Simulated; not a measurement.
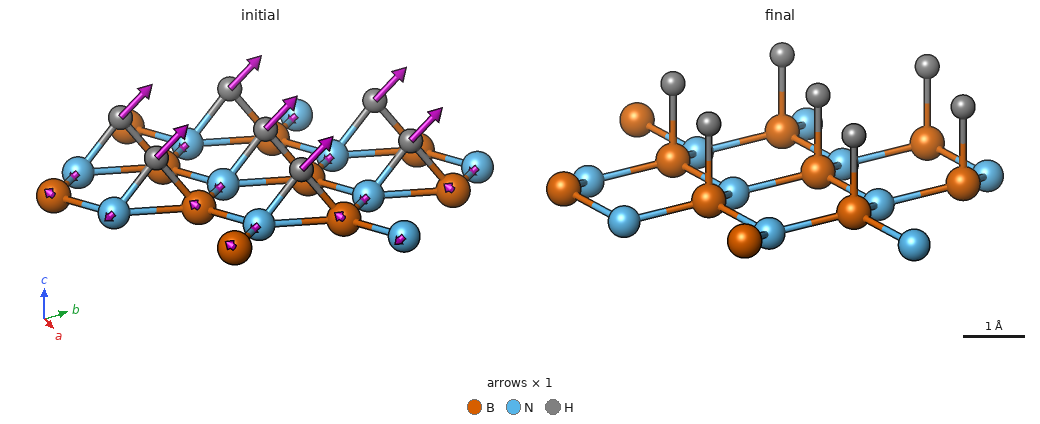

The structure of a slab of composition B₃HN₃ (cut from the R3m phase) before (left) and after (right) a constrained relaxation, at one scale. The purple arrows give the displacements, at their true length.

The picture is a ball-and-stick view of the atoms within 4.2 Å of the atom that moves most (axes of the 3 × 3 repeat of the cell, outlined in the plane, without the vacuum), seen slightly off an axis.

Case: H put at a bridge B-N site. The slab is the (0 0 1) face of BN with H on it. 2 atoms are held fixed.

These are results of DFT PBE+D3(BJ), scalar-relativistic, plane waves, PAW, not measurements. Settings: plane-wave cutoff 420 eV; k-point mesh 12 × 12 × 1; occupations gaussian; smearing width 0.05 eV; collinear spin; dipole correction; atoms relaxed in a fixed cell; force threshold 0.03 eV/Å; at most 70 steps.

What changed between the two?

After 8 accepted moves (9 points after the start) the energy has fallen by 1.473 eV per cell of the calculation. The largest force component left free by the constraints goes from 5.1 to 0.0085 eV/Å. The line search rejected the trial step at point 7 of the run, counted from 0. The largest move is that of the H atom, 0.78 Å at 45° to the normal (+c side). Largest moves by element: H 0.78 Å, N 0.22 Å, B 0.21 Å. The cell doesn't change. Some distances before and after: H–N 1.155 → 2.148 Å, B–H 1.156 → 1.322 Å, B–N 1.447 → 1.471 Å. Among the angles between lasting bonds that change: N–B–H 108.2° → 100.4°, N–B–N 120.0° → 116.8°, B–N–B 120.0° → 116.8°. The program noted that the starting moments weren't kept. The run took 9.3 min on 1 thread of Arm Neoverse V1, on a shared host, peak memory 0.52 GiB.

Limits of the set-up: the periodic images lie only 2.5 Å apart, so the values are limited by the cell's size.
